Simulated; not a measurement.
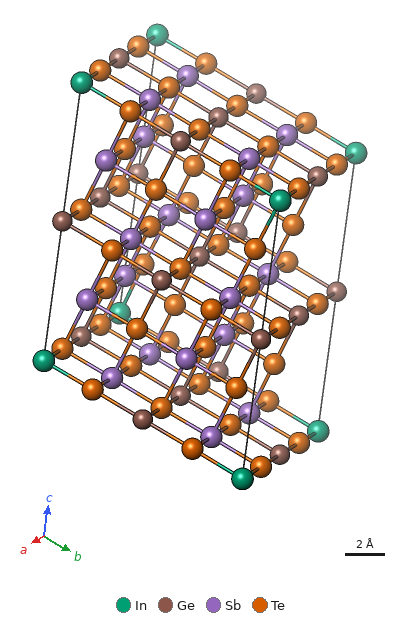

Fig. 1: The starting structure (ball-and-stick view of the cell of the calculation, seen slightly off an axis). An atom can appear more than once, as a periodic image.

# Run report: InGe7Sb16Te32, geometry relaxation (part 1 of 3)

The run: geometry relaxation of InGe7Sb16Te32 (defect cell, 56 atoms in the cell). Method and program: DFT PBE, scalar-relativistic, plane waves, PAW, spin-polarised.

The structure derives from a Materials Project entry. The run did not end well.

**Input**
```yaml
crystal:
  lattice:
    - [12.2383, 0.0, 0.0]
    - [0.0, 12.2383, 0.0]
    - [-6.11915, -6.11915, 12.10283]
  atoms:
    - { symbol: In, position: [-0.0035318463, 0.0010559746, -0.0016793775], spin: 0.5 }
    - { symbol: Ge, position: [0.0, 0.0, 0.5] }
    - { symbol: Ge, position: [0.5, 0.0, 0.5] }
    - { symbol: Ge, position: [0.5, 0.0, 0.0] }
    - { symbol: Ge, position: [0.0, 0.5, 0.5] }
    - { symbol: Ge, position: [0.0, 0.5, 0.0] }
    - { symbol: Ge, position: [0.5, 0.5, 0.0] }
    - { symbol: Ge, position: [0.5, 0.5, 0.5] }
    - { symbol: Sb, position: [0.25, 0.25, 0.5] }
    - { symbol: Sb, position: [0.25, 0.25, 0.0] }
    - { symbol: Sb, position: [0.75, 0.25, 0.0] }
    - { symbol: Sb, position: [0.75, 0.25, 0.5] }
    - { symbol: Sb, position: [0.25, 0.75, 0.0] }
    - { symbol: Sb, position: [0.25, 0.75, 0.5] }
    - { symbol: Sb, position: [0.75, 0.75, 0.5] }
    - { symbol: Sb, position: [0.75, 0.75, 0.0] }
    - { symbol: Sb, position: [0.375, 0.125, 0.25] }
    - { symbol: Sb, position: [0.375, 0.125, 0.75] }
    - { symbol: Sb, position: [0.875, 0.125, 0.75] }
    - { symbol: Sb, position: [0.875, 0.125, 0.25] }
    - { symbol: Sb, position: [0.375, 0.625, 0.75] }
    - { symbol: Sb, position: [0.375, 0.625, 0.25] }
    - { symbol: Sb, position: [0.875, 0.625, 0.25] }
    - { symbol: Sb, position: [0.875, 0.625, 0.75] }
    - { symbol: Te, position: [-0.0003776957, 0.2472762432, 0.0001822292], spin: 0.5 }
    - { symbol: Te, position: [0.00081, 0.25081, 0.50162] }
    - { symbol: Te, position: [0.50081, 0.25081, 0.50162] }
    - { symbol: Te, position: [0.50081, 0.25081, 0.00162] }
    - { symbol: Te, position: [0.00081, 0.75081, 0.50162] }
    - { symbol: Te, position: [0.0060202295, 0.75196526, 0.0026155006], spin: 0.5 }
    - { symbol: Te, position: [0.50081, 0.75081, 0.00162] }
    - { symbol: Te, position: [0.50081, 0.75081, 0.50162] }
    - { symbol: Te, position: [0.1231575923, 0.1215622372, 0.2463843559], spin: 0.5 }
    - { symbol: Te, position: [0.124081, 0.124081, 0.748162] }
    - { symbol: Te, position: [0.624081, 0.124081, 0.748162] }
    - { symbol: Te, position: [0.624081, 0.124081, 0.248162] }
    - { symbol: Te, position: [0.124081, 0.624081, 0.748162] }
    - { symbol: Te, position: [0.124081, 0.624081, 0.248162] }
    - { symbol: Te, position: [0.624081, 0.624081, 0.248162] }
    - { symbol: Te, position: [0.624081, 0.624081, 0.748162] }
    - { symbol: Te, position: [0.24919, 0.49919, 0.49838] }
    - { symbol: Te, position: [0.24919, 0.49919, 0.99838] }
    - { symbol: Te, position: [0.74919, 0.49919, 0.99838] }
    - { symbol: Te, position: [0.74919, 0.49919, 0.49838] }
    - { symbol: Te, position: [0.2503163293, 1.0009971726, 1.0001628581], spin: 0.5 }
    - { symbol: Te, position: [0.24919, 0.99919, 0.49838] }
    - { symbol: Te, position: [0.74919, 0.99919, 0.49838] }
    - { symbol: Te, position: [0.7455589304, 0.9985119429, 0.997802493], spin: 0.5 }
    - { symbol: Te, position: [0.375919, 0.375919, 0.751838] }
    - { symbol: Te, position: [0.375919, 0.375919, 0.251838] }
    - { symbol: Te, position: [0.875919, 0.375919, 0.251838] }
    - { symbol: Te, position: [0.875919, 0.375919, 0.751838] }
    - { symbol: Te, position: [0.375919, 0.875919, 0.251838] }
    - { symbol: Te, position: [0.375919, 0.875919, 0.751838] }
    - { symbol: Te, position: [0.8795747147, 0.8765211482, 0.7519403964], spin: 0.5 }
    - { symbol: Te, position: [0.875919, 0.875919, 0.251838] }
magnetization:
  spin_polarized: true
basis:
  ecutwfc: 420
  fft_grid_basis: typed
kpoints:
  mp_grid: { grid: [1, 1, 1] }
hamiltonian:
  xc: pbe
  pseudopotentials: { kind: paw }
scf:
  occupations: { method: gaussian, width: 0.05 }
output:
  forces: true
  stress: false
  eigenvalues: false
  bader: false
  write_density: false
  volumetric_format: npy
  populations: true
relax:
  adjacent_minimum: "off"
  max_steps: 30
  f_tol: 0.05
```

Hardware: 8 threads of Arm Neoverse V1, 24 GiB of memory available, shared host.

Run as:
```bash
dft run input.yaml --threads 8 --pin off --max-ram 16384MiB --backend cpu --events-out ev --progress --plain --runs-dir out
```

**Output**
```
settings of this run that can trade accuracy for cost: output.eigenvalues: false. Do not mix this run's numbers with those of runs without the same settings; the input reference describes each key
Engine: dft, aarch64-unknown-linux-gnu
Pseudopotentials: kind: paw
Pseudopotential: In, paw, valence charge 13, recommended cutoff 420 eV (normal), In.paw
Pseudopotential: Ge, paw, valence charge 14, recommended cutoff 420 eV (normal), Ge.paw
Pseudopotential: Sb, paw, valence charge 15, recommended cutoff 420 eV (normal), Sb.paw
Pseudopotential: Te, paw, valence charge 16, recommended cutoff 420 eV (normal), Te.paw
Functional definition: PBE
  parameter kappa = 0.804
  parameter beta = 0.06672455060314922
  exchange = pbe_x(kappa = kappa, mu = beta*pi^2/3)
  correlation = pbe_c(beta = beta)
Crystal: 56 atoms, lattice volume = 1812.713 Å³
Basis set: ecut = 420 eV, 35385 PW (Γ), exchange–correlation on 180×180×200 points (8 copies of the dense FFT grid, shifted against one another)
Bands: 520, of which v1, the nominal top of the filled ones, is band 432 counted from 1 (431 counted from 0)
Symmetry: 1 space group operations
Space group: P1 (ITA 1), of the structure as read, at distance tolerance 1.2e-4 Å
Magnetic group: BNS 1.1 (UNI 1), of the structure as read, at distance tolerance 1.2e-4 Å
k-points: 1
Non-local potential: In, projectors of the file, l = 0: 2, l = 1: 2, l = 2: 2, l = 3: 2
Non-local potential: Ge, projectors of the file, l = 0: 2, l = 1: 2, l = 2: 3, l = 3: 1
Non-local potential: Sb, projectors of the file, l = 0: 2, l = 1: 2, l = 2: 2, l = 3: 2
Non-local potential: Te, projectors of the file, l = 0: 2, l = 1: 2, l = 2: 2, l = 3: 2
PAW form: soft (Blöchl's): semilocal exchange-correlation on the pseudo side does not see the compensation charge
PAW one-centre angular grid: In, 590 points (default); XC on 64 Gauss nodes
PAW one-centre angular grid: Ge, 590 points (default); XC on 64 Gauss nodes
PAW one-centre angular grid: Sb, 590 points (default); XC on 64 Gauss nodes
PAW one-centre angular grid: Te, 590 points (default); XC on 64 Gauss nodes
Initial density: superposition of atomic densities (chi_scale 0.1, normalization cell)
Starting moments: Σ|m| = 3.5 μB on 7 of 56 sites
Initial wavefunctions: pseudopotential atomic-orbital guess
Functional: x = pbe(κ = 0.804, μ = 0.2195149727645171), c = pbe(β = 0.06672455060314922)
iter 1 solved again at ethr=1.75e-3 eV; its pass at ethr=3.10e-3 eV (dr2=1.51e1 eV) is discarded
SCF iter   1: F=—  HF=-362762.248353 eV  |F-HF|=—  |Δ(HF+E_count)|=         —  Δρ=1.24e-2 (↑1.21e-2 ↓1.24e-2)  dr2=1.50e1  dr2_m=1.12e0  M=0.288 μB ∫|m|=0.523 μB  β_m=0.30  ethr=1.75e-3  ⟨swp⟩=7.0  Hψ=6532  notcnv=0
preconditioner: auto → Resta (q_TF=auto, 2.411 Å⁻¹)  ε∞=4.3  [insulator: Δε(μ)=0.058 eV  Ē_g=8.532 eV  σ=0.050 eV  W_gap=0.56  n_scr=436 (ndim 8)  ℏωp=15.4 eV  f_vac=0.036  D(μ)=53.32/eV (n_scr^D=396)  ε∞_Penn≈4.3]
spin=Collinear: Resta preconditioning applied to the charge; magnetization (m = ρ↑ − ρ↓) channel mixes plain (no charge-response kernel on spin).
SCF iter   2: F=—  HF=-362760.018383 eV  |F-HF|=—  |Δ(HF+E_count)|=    2.23e0  Δρ=8.34e-3 (↑8.23e-3 ↓8.34e-3)  dr2=5.23e0  dr2_m=5.57e-1  M=0.436 μB ∫|m|=0.516 μB  β_m=0.30  ethr=1.74e-3  ⟨swp⟩=3.0  Hψ=1213  notcnv=0
preconditioner: auto → Kerker (q_TF=auto, 2.411 Å⁻¹)  [metal: Δε(μ)=0.010 eV  Ē_g=8.497 eV  σ=0.050 eV  W_gap=0.11  n_scr=436 (ndim 8)  ℏωp=15.4 eV  f_vac=0.037  D(μ)=101.27/eV (n_scr^D=1008)]
spin=Collinear: Kerker preconditioning applied to the charge; magnetization (m = ρ↑ − ρ↓) channel mixes plain (no charge-response kernel on spin).
SCF iter   3: F=—  HF=-362759.209674 eV  |F-HF|=—  |Δ(HF+E_count)|=   8.09e-1  Δρ=4.95e-3 (↑4.95e-3 ↓4.82e-3)  dr2=8.20e-1  dr2_m=2.78e-1  M=0.321 μB ∫|m|=0.411 μB  β_m=0.30  ethr=6.06e-4  ⟨swp⟩=3.0  Hψ=1468  notcnv=0  defer=146
SCF iter   4: F=—  HF=-362759.269662 eV  |F-HF|=—  |Δ(HF+E_count)|=   6.00e-2  Δρ=3.24e-3 (↑3.22e-3 ↓3.24e-3)  dr2=3.84e-1  dr2_m=1.39e-1  M=0.314 μB ∫|m|=0.398 μB  β_m=0.30  ethr=9.50e-5  ⟨swp⟩=2.0  Hψ=1268  notcnv=0  defer=146
SCF iter   5: F=—  HF=-362759.245387 eV  |F-HF|=—  |Δ(HF+E_count)|=   2.43e-2  Δρ=2.17e-3 (↑2.17e-3 ↓2.15e-3)  dr2=1.00e-1  dr2_m=6.94e-2  M=0.341 μB ∫|m|=0.404 μB  β_m=0.30  ethr=4.44e-5  ⟨swp⟩=2.0  Hψ=1092  notcnv=0  defer=146
SCF iter   6: F=—  HF=-362759.247311 eV  |F-HF|=—  |Δ(HF+E_count)|=   1.92e-3  Δρ=1.48e-3 (↑1.48e-3 ↓1.44e-3)  dr2=9.94e-3  dr2_m=3.47e-2  M=0.371 μB ∫|m|=0.417 μB  β_m=0.30  ethr=1.16e-5  ⟨swp⟩=2.0  Hψ=1280  notcnv=0  defer=146
SCF iter   7: F=—  HF=-362759.251353 eV  |F-HF|=—  |Δ(HF+E_count)|=   4.04e-3  Δρ=1.05e-3 (↑1.05e-3 ↓1.02e-3)  dr2=6.12e-3  dr2_m=1.74e-2  M=0.411 μB ∫|m|=0.448 μB  β_m=0.30  ethr=1.15e-6  ⟨swp⟩=1.0  Hψ=1040  notcnv=0  defer=146
Mixer restart at iter 7: flushing history
spin-set hold released at iteration 7 (site moments contracting): the magnetisation degrees of freedom join the quasi-Newton model from the next iteration; the mixer history was flushed
SCF iter   8: F=—  HF=-362759.253634 eV  |F-HF|=—  |Δ(HF+E_count)|=   2.28e-3  Δρ=7.50e-4 (↑7.50e-4 ↓7.28e-4)  dr2=4.07e-3  dr2_m=8.77e-3  M=0.458 μB ∫|m|=0.491 μB  β_m=0.65  ethr=7.09e-7  ⟨swp⟩=1.5  Hψ=895  notcnv=0  defer=146
SCF iter   9: F=—  HF=-362759.257790 eV  |F-HF|=—  |Δ(HF+E_count)|=   4.16e-3  Δρ=1.48e-4 (↑1.48e-4 ↓1.37e-4)  dr2=7.77e-4  dr2_m=2.91e-4  M=0.741 μB ∫|m|=0.770 μB  β_m=0.82  ethr=4.71e-7  ⟨swp⟩=2.0  Hψ=1196  notcnv=0  defer=146
SCF iter  10: F=—  HF=-362759.260496 eV  |F-HF|=—  |Δ(HF+E_count)|=   2.71e-3  Δρ=2.17e-4 (↑2.17e-4 ↓1.87e-4)  dr2=6.75e-4  dr2_m=6.52e-4  M=1.178 μB ∫|m|=1.224 μB  β_m=0.82  ethr=9.01e-8  ⟨swp⟩=2.0  Hψ=1294  notcnv=0  defer=146
SCF iter  11: F=—  HF=-362759.265457 eV  |F-HF|=—  |Δ(HF+E_count)|=   4.96e-3  Δρ=2.65e-4 (↑2.65e-4 ↓2.41e-4)  dr2=6.50e-4  dr2_m=1.04e-3  M=1.753 μB ∫|m|=1.832 μB  β_m=0.91  ethr=7.82e-8  ⟨swp⟩=2.5  Hψ=1389  notcnv=0  defer=146
SCF iter  12: F=-362759.274012 eV  HF=-362759.275170 eV  |F-HF|=1.16e-3  |Δ(HF+E_count)|=   9.71e-3  Δρ=2.15e-4 (↑2.15e-4 ↓1.84e-4)  dr2=2.85e-3  dr2_m=5.47e-4  M=2.533 μB ∫|m|=2.699 μB  β_m=0.96  ethr=7.53e-8  ⟨swp⟩=3.5  Hψ=1739  notcnv=0  defer=146
SCF iter  13: F=-362759.274301 eV  HF=-362759.273011 eV  |F-HF|=1.29e-3  |Δ(HF+E_count)|=   2.16e-3  Δρ=2.23e-4 (↑2.23e-4 ↓2.11e-4)  dr2=6.37e-4  dr2_m=7.57e-4  M=2.377 μB ∫|m|=2.519 μB  β_m=0.28  ethr=7.53e-8  ⟨swp⟩=2.0  Hψ=1580  notcnv=0  defer=146
SCF iter  14: F=-362759.277418 eV  HF=-362759.277256 eV  |F-HF|=1.62e-4  |Δ(HF+E_count)|=   4.24e-3  Δρ=9.94e-5 (↑9.94e-5 ↓8.80e-5)  dr2=2.93e-4  dr2_m=1.27e-4  M=2.725 μB ∫|m|=2.946 μB  β_m=0.81  ethr=7.38e-8  ⟨swp⟩=3.5  Hψ=1665  notcnv=0  defer=146
SCF iter  15: F=-362759.274735 eV  HF=-362759.269179 eV  |F-HF|=5.56e-3  |Δ(HF+E_count)|=   8.08e-3  Δρ=4.25e-4 (↑3.95e-4 ↓4.25e-4)  dr2=5.77e-4  dr2_m=2.76e-3  M=2.986 μB ∫|m|=3.453 μB  β_m=0.81  ethr=3.40e-8  ⟨swp⟩=3.5  Hψ=1897  notcnv=0  defer=146  recentre
SCF iter  16: F=-362759.277725 eV  HF=-362759.277582 eV  |F-HF|=1.43e-4  |Δ(HF+E_count)|=   8.40e-3  Δρ=7.48e-5 (↑7.48e-5 ↓7.41e-5)  dr2=7.32e-5  dr2_m=8.79e-5  M=2.759 μB ∫|m|=2.998 μB  β_m=0.81  ethr=3.40e-8  ⟨swp⟩=3.0  Hψ=1933  notcnv=0  defer=146
SCF iter  17: F=-362759.277971 eV  HF=-362759.277949 eV  |F-HF|=2.21e-5  |Δ(HF+E_count)|=   3.66e-4  Δρ=3.39e-5 (↑3.39e-5 ↓3.07e-5)  dr2=1.70e-5  dr2_m=1.61e-5  M=2.822 μB ∫|m|=3.090 μB  β_m=0.91  ethr=7.24e-9  ⟨swp⟩=4.0  Hψ=2761  notcnv=0
SCF iter  18: F=-362759.278009 eV  HF=-362759.278013 eV  |F-HF|=3.78e-6  |Δ(HF+E_count)|=   6.43e-5  Δρ=1.68e-5 (↑1.68e-5 ↓8.13e-6)  dr2=1.12e-5  dr2_m=2.30e-6  M=2.851 μB ∫|m|=3.130 μB  β_m=0.95  ethr=1.97e-9  ⟨swp⟩=4.0  Hψ=2365  notcnv=0
SCF iter  19: F=-362759.278019 eV  HF=-362759.278021 eV  |F-HF|=1.79e-6  |Δ(HF+E_count)|=   7.82e-6  Δρ=8.39e-6 (↑8.39e-6 ↓4.48e-6)  dr2=3.29e-6  dr2_m=5.33e-7  M=2.858 μB ∫|m|=3.139 μB  ethr=1.30e-9  ⟨swp⟩=3.0  Hψ=2211  notcnv=0
at 1 of the mixer's solves, the last at iteration 11, it left a direction of its history that read negative out of its fit and stepped the other way along it
SCF 1 converged in 19 iterations: F = -362759.278019 eV  dr2 = 3.29e-6
  greatest PAW one-centre occupation: 0.998 electrons in one spin orbital (limit 2), on the Ge atom at site 2 (counted from 0), in its partial waves of l = 2
relax step   1: F+E_penalty+E_count = -362759.27801884 eV  Δ(F+E_penalty+E_count) = +0.000e0 eV  max|allowed force component| = 5.378e-1 eV/Å  Δτ_max = 0.0000 Å  (19 SCF iters, dr2 threshold 6.25e-5 eV, accepted)
Initial density: handed on by an earlier stage of this run
Starting moments: Σ|m| = 3.5 μB on 7 of 56 sites; this step starts from the density that it was given
Initial wavefunctions: those handed on with the density
iter 1 solved again at ethr=4.05e-5 eV; its pass at ethr=3.10e-3 eV (dr2=3.49e-1 eV) is discarded
SCF iter   1: F=—  HF=-362759.679298 eV  |F-HF|=—  |Δ(HF+E_count)|=         —  Δρ=2.95e-3 (↑2.81e-3 ↓2.95e-3)  dr2=3.45e-1  dr2_m=1.04e-1  M=2.584 μB ∫|m|=2.964 μB  β_m=0.30  ethr=4.05e-5  ⟨swp⟩=2.0  Hψ=3702  notcnv=0  defer=146
preconditioner: auto → Kerker (q_TF=auto, 2.411 Å⁻¹)  [metal: Δε(μ)=0.042 eV  Ē_g=8.539 eV  σ=0.050 eV  W_gap=0.39  n_scr=436 (ndim 8)  ℏωp=15.4 eV  f_vac=0.054  D(μ)=45.31/eV (n_scr^D=272)]
spin=Collinear: Kerker preconditioning applied to the charge; magnetization (m = ρ↑ − ρ↓) channel mixes plain (no charge-response kernel on spin).
SCF iter   2: F=—  HF=-362759.689844 eV  |F-HF|=—  |Δ(HF+E_count)|=   1.05e-2  Δρ=2.12e-3 (↑2.06e-3 ↓2.12e-3)  dr2=1.94e-1  dr2_m=5.33e-2  M=2.629 μB ∫|m|=2.970 μB  β_m=0.65  ethr=4.00e-5  ⟨swp⟩=1.0  Hψ=894  notcnv=0  defer=146
SCF iter   3: F=—  HF=-362759.694807 eV  |F-HF|=—  |Δ(HF+E_count)|=   4.96e-3  Δρ=2.38e-4 (↑2.38e-4 ↓2.22e-4)  dr2=1.10e-2  dr2_m=5.99e-5  M=2.731 μB ∫|m|=2.981 μB  β_m=0.82  ethr=2.25e-5  ⟨swp⟩=2.5  Hψ=1406  notcnv=0  defer=146
SCF iter   4: F=—  HF=-362759.693703 eV  |F-HF|=—  |Δ(HF+E_count)|=   1.10e-3  Δρ=1.05e-4 (↑1.05e-4 ↓9.46e-5)  dr2=1.90e-3  dr2_m=3.74e-5  M=2.759 μB ∫|m|=3.005 μB  β_m=0.84  ethr=1.27e-6  ⟨swp⟩=2.0  Hψ=1274  notcnv=0  defer=146
SCF iter   5: F=—  HF=-362759.693631 eV  |F-HF|=—  |Δ(HF+E_count)|=   7.19e-5  Δρ=4.81e-5 (↑4.81e-5 ↓4.51e-5)  dr2=3.54e-4  dr2_m=3.78e-6  M=2.768 μB ∫|m|=3.017 μB  β_m=0.76  ethr=2.20e-7  ⟨swp⟩=2.0  Hψ=1283  notcnv=0  defer=146
SCF iter   6: F=—  HF=-362759.693577 eV  |F-HF|=—  |Δ(HF+E_count)|=   5.40e-5  Δρ=2.10e-5 (↑2.10e-5 ↓1.96e-5)  dr2=7.08e-5  dr2_m=7.87e-7  M=2.775 μB ∫|m|=3.027 μB  β_m=0.88  ethr=4.11e-8  ⟨swp⟩=2.0  Hψ=1424  notcnv=0  defer=146
SCF iter   7: F=-362759.693608 eV  HF=-362759.693606 eV  |F-HF|=2.32e-6  |Δ(HF+E_count)|=   2.85e-5  Δρ=6.99e-6 (↑6.76e-6 ↓6.99e-6)  dr2=1.04e-5  dr2_m=5.88e-8  M=2.779 μB ∫|m|=3.032 μB  ethr=2.10e-9  ⟨swp⟩=4.0  Hψ=2483  notcnv=0
SCF 2 converged in 7 iterations: F = -362759.693608 eV  dr2 = 1.04e-5
  greatest PAW one-centre occupation: 0.998 electrons in one spin orbital (limit 2), on the Ge atom at site 7 (counted from 0), in its partial waves of l = 2
relax step   2: F+E_penalty+E_count = -362759.69360821 eV  Δ(F+E_penalty+E_count) = -4.156e-1 eV  max|allowed force component| = 2.809e-1 eV/Å  Δτ_max = 0.1935 Å  (7 SCF iters, dr2 threshold 1.81e-5 eV, accepted)
[... from here on the SCF iterations and repeated set-up lines of each step are left out, up to the last step ...]
SCF 3 converged in 10 iterations: F = -362759.971627 eV  dr2 = 6.83e-7
relax step   3: F+E_penalty+E_count = -362759.97162670 eV  Δ(F+E_penalty+E_count) = -2.780e-1 eV  max|allowed force component| = 3.545e-1 eV/Å  Δτ_max = 0.1609 Å  (10 SCF iters, dr2 threshold 4.93e-6 eV, accepted)
SCF 4 converged in 8 iterations: F = -362760.362860 eV  dr2 = 9.17e-6
relax step   4: F+E_penalty+E_count = -362760.36285969 eV  Δ(F+E_penalty+E_count) = -3.912e-1 eV  max|allowed force component| = 5.178e-1 eV/Å  Δτ_max = 0.1952 Å  (8 SCF iters, dr2 threshold 3.43e-5 eV, accepted)
SCF 5 converged in 10 iterations: F = -362760.993249 eV  dr2 = 3.37e-6
relax step   5: F+E_penalty+E_count = -362760.99324936 eV  Δ(F+E_penalty+E_count) = -6.304e-1 eV  max|allowed force component| = 5.416e-1 eV/Å  Δτ_max = 0.1954 Å  (10 SCF iters, dr2 threshold 1.00e-4 eV, accepted)
SCF 6 converged in 8 iterations: F = -362761.850383 eV  dr2 = 2.66e-5
relax step   6: F+E_penalty+E_count = -362761.85038344 eV  Δ(F+E_penalty+E_count) = -8.571e-1 eV  max|allowed force component| = 4.839e-1 eV/Å  Δτ_max = 0.1954 Å  (8 SCF iters, dr2 threshold 1.00e-4 eV, accepted)
SCF 7 converged in 7 iterations: F = -362763.012398 eV  dr2 = 6.43e-5
relax step   7: F+E_penalty+E_count = -362763.01239797 eV  Δ(F+E_penalty+E_count) = -1.162e0 eV  max|allowed force component| = 5.835e-1 eV/Å  Δτ_max = 0.1967 Å  (7 SCF iters, dr2 threshold 1.00e-4 eV, accepted)
SCF 8 converged in 10 iterations: F = -362764.006261 eV  dr2 = 2.68e-6
relax step   8: F+E_penalty+E_count = -362764.00626138 eV  Δ(F+E_penalty+E_count) = -9.939e-1 eV  max|allowed force component| = 6.284e-1 eV/Å  Δτ_max = 0.1967 Å  (10 SCF iters, dr2 threshold 1.00e-4 eV, accepted)
SCF 9 converged in 12 iterations: F = -362764.694852 eV  dr2 = 7.34e-6
relax step   9: F+E_penalty+E_count = -362764.69485181 eV  Δ(F+E_penalty+E_count) = -6.886e-1 eV  max|allowed force component| = 5.903e-1 eV/Å  Δτ_max = 0.1998 Å  (12 SCF iters, dr2 threshold 1.00e-4 eV, accepted)
SCF 10 converged in 10 iterations: F = -362765.386778 eV  dr2 = 3.90e-7
```

The run behind this (56 atoms in its input) lasted 15 min of wall time on 8 threads of Arm Neoverse V1. The machine was shared, and the program was a development build.
